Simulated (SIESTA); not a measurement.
# A series of single points on Fe

System: Fe (Fmmm, 1 atom in the cell).
Method: Kohn-Sham DFT of a periodic cell, PBEsol, PseudoDojo 0.4 standard, converted to PSML, spin-polarised (SIESTA 5.4.2).

The 7 runs differ only in the geometry, by an even scaling of the cell at fixed fractional positions. The structure derives from a Materials Project entry.

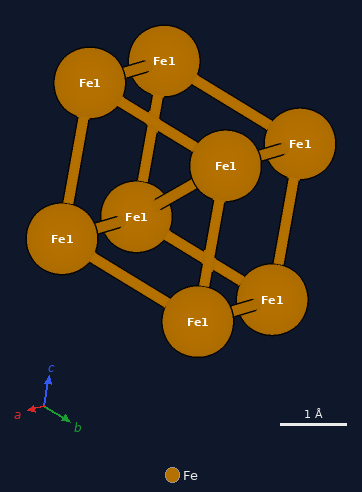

Figure 1. The structure of run 4 (ball-and-stick view of the reduced cell, seen slightly off an axis; atoms are numbered from 1 in the order of the input). An atom can appear more than once, as a periodic image.

**Input of run 4**
```
SystemName                      Fe
SystemLabel                     Fe
NumberOfSpecies                 1
NumberOfAtoms                   1
%block ChemicalSpeciesLabel
  1  26 Fe
%endblock ChemicalSpeciesLabel

LatticeConstant                 1.0 Ang
%block LatticeVectors
     0.0000000000     1.9417396906     1.9651051623
     1.4984397099     0.0000000000     1.9651051623
     1.4984397099     1.9417396906     0.0000000000
%endblock LatticeVectors
AtomicCoordinatesFormat         Fractional
%block AtomicCoordinatesAndAtomicSpecies
     0.0000000000     0.0000000000     0.0000000000  1  Fe
%endblock AtomicCoordinatesAndAtomicSpecies

%block kgrid.MonkhorstPack
   13   0   0  0.0
    0  13   0  0.0
    0   0  13  0.0
%endblock kgrid.MonkhorstPack
XC.Functional                   GGA
XC.Authors                      PBEsol
PAO.BasisSize                   DZP
PAO.EnergyShift                 0.003 Ry
Mesh.Cutoff                     800 Ry
Spin                            polarized
%block DM.InitSpin
    1   3.000
%endblock DM.InitSpin
OccupationFunction              FD
ElectronicTemperature           0.05 eV
MaxSCFIterations                200
SCF.MustConverge                false
SCF.Mixer.Method                Pulay
SCF.Mixer.Weight                0.1
SCF.Mixer.History               10
SCF.DM.Tolerance                5.0e-05
SCF.H.Tolerance                 1.0e-03 eV
WriteForces                     true
Charge.Mulliken                 end
Charge.Hirshfeld                end
Charge.Voronoi                  end
SaveRho                         true
SaveElectrostaticPotential      true
%block PAO.Basis
  Fe 5
  n=3 0 2
    2.625 0.000
  n=4 0 2
    7.520 0.000
  n=3 1 2
    2.943 0.000
  n=4 1 1
    7.520
  n=3 2 2
    4.859 0.000
%endblock PAO.Basis
```

Command:
```bash
siesta < Fe.fdf > Fe.out 2>&1
```

Run 6 has the same physical settings and fractional positions; its lattice vectors (Å) are:
```
   0.000000    1.967292    1.990965
   1.518158    0.000000    1.990965
   1.518158    1.967292    0.000000
```

**Results, with one run withheld**

```csv
run,volume per atom (Å³),"free energy per atom, from the lowest run given (meV)",pressure (GPa)
1,10.749,0.09,2.21
2,10.978,0.00,−1.95
3,11.207,5.92,−6.50
4,11.435,17.47,−9.50
5,11.664,33.25,−12.59
6,11.893,?,?
7,12.121,75.96,−16.29
```

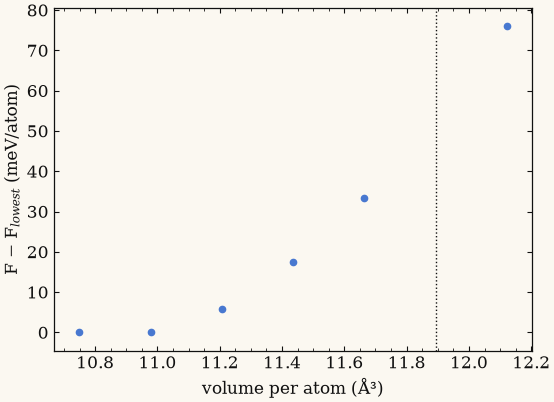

Figure 2. Free energy per atom of the runs given; the dotted line marks run 6.

What should run 6 give?

A cubic polynomial in V^(−2/3) (the Birch–Murnaghan form), fitted to the 6 runs given, misses them by at most 0.11 meV per atom. With x = V^(−2/3) − 0.19807 Å⁻², it reads F = 12.27 − 4471.3 x + 3.6791e+05 x² + 2.4005e+06 x³ (meV per atom). At run 6 it gives 53.05 meV per atom, and the run itself gives 53.22. The slope of the fit gives a pressure −dF/dV of −15.03 GPa there, and the run prints −15.25 GPa. The two needn't agree exactly: the fit is approximate, and the printed stress carries an error of its own. The fit has its minimum at 10.867 Å³ per atom, where V d²F/dV² gives 223 GPa. Cell shape and fractional positions are held, so this is the stiffness under even scaling; the relaxed bulk modulus wasn't computed.

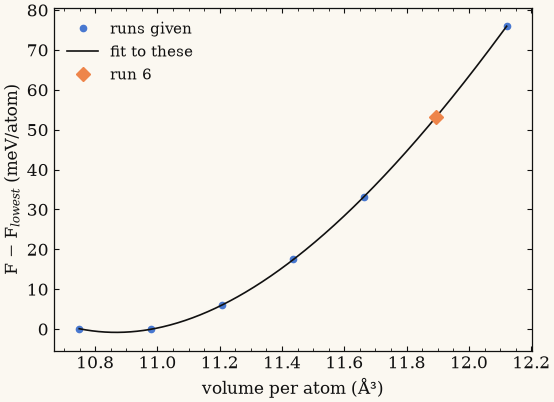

Figure 3. The fit and the withheld run.

**Some lines of the output (run 6)**
```
[...]
outcell: Cell volume (Ang**3)        :     11.8927
stepf: Fermi-Dirac step function
siesta: Etot    =     -3405.665098
siesta: FreeEng =     -3405.675200
        iscf     Eharris(eV)        E_KS(eV)     FreeEng(eV)     dDmax    Ef(eV) dHmax(eV)
siesta: E_KS(eV) =            -3406.9647
siesta: E_KS - E_eggbox =     -3406.9647
siesta: Etot    =     -3406.964750
siesta: FreeEng =     -3406.974635
siesta:         Fermi =      -6.251310
siesta: Cell volume =         11.892671 Ang**3
    Orbital volume contribution        =           0.908554 eV
```

Notes: Points of doubt noted for this run: mulliken charges of long orbitals. With a small basis of atomic orbitals these values can differ much from converged plane-wave results.

Cost: 7 timed runs behind this (PBEsol single point) took 1.7 to 2.2 min of wall time each (median 1.9 min), on one thread of Intel Xeon Platinum 8259CL (Skylake/Cascade Lake). Launch command of the longest: `siesta Fe.fdf > Fe.out 2>&1`. The hosts were shared, so the times are rough.
